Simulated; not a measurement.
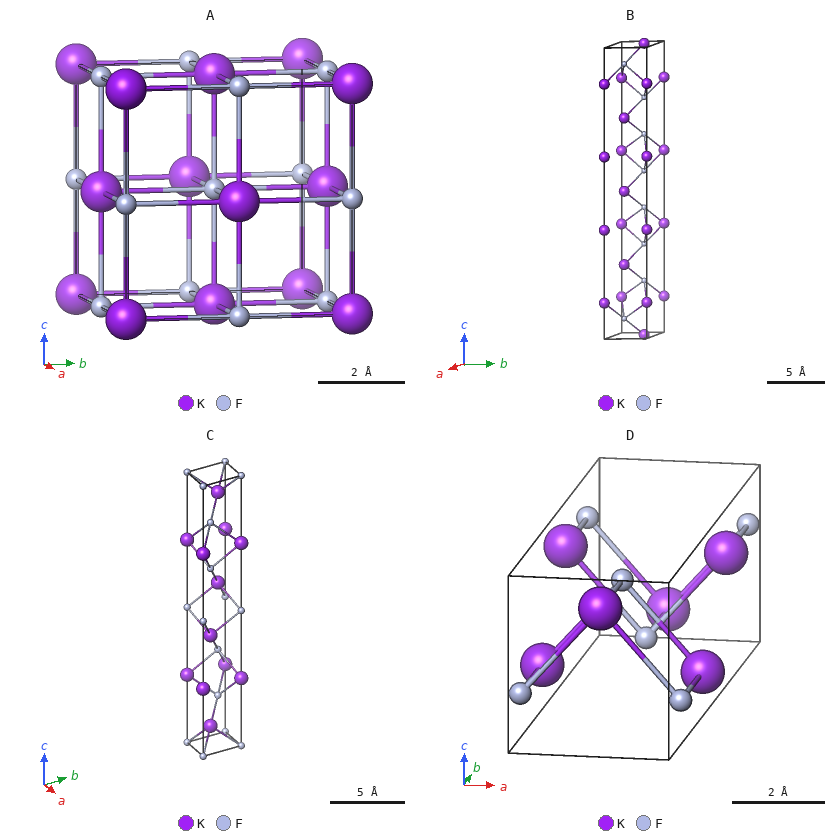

Four structures of KF, each relaxed to rest (conventional cells in solid outline, small ones repeated, each panel with its own scale). Method: DFT PBE, scalar-relativistic, plane waves, PAW, without spin polarisation.

> Name the structure in each panel.

A: rock salt (NaCl type), Fm-3m; B: 16 atoms a cell on a primitive hexagonal lattice, P-6m2; C: 12 atoms a cell on a primitive hexagonal lattice, P6_3/mmc; D: 8 atoms a cell on a base-centred orthorhombic lattice, Cmcm.

> Which of these is lowest in energy, and how far above it do the others lie?

A, then C (+12 meV/atom), B (+26 meV/atom) and D (+69 meV/atom), energies at zero smearing.

> Collect the results in a table.

| panel | structure | E − E(lowest) (meV/atom) | volume (Å³/atom) | gap (eV) |
| --- | --- | --- | --- | --- |
| A | Fm-3m | 0 | 19.9 | 5.97 |
| C | P6_3/mmc | 12 | 19.9 | 5.79 |
| B | P-6m2 | 26 | 19.9 | 5.62 |
| D | Cmcm | 69 | 19.7 | 5.77 |

Some of these may be structure types tried for this composition rather than known phases, and the most stable form need not be among them. Gaps are taken on the k-mesh, the band path or extra points of each run.

Run times: 4 timed runs behind this (PBE cell relaxation; inputs of 2 to 16 atoms) took 2.8 s to 12 min of wall time each, on 1 to 2 threads of Arm Neoverse V1 or Intel Xeon Platinum 8375C (Ice Lake). The hosts were shared with other jobs. The program was a development build.
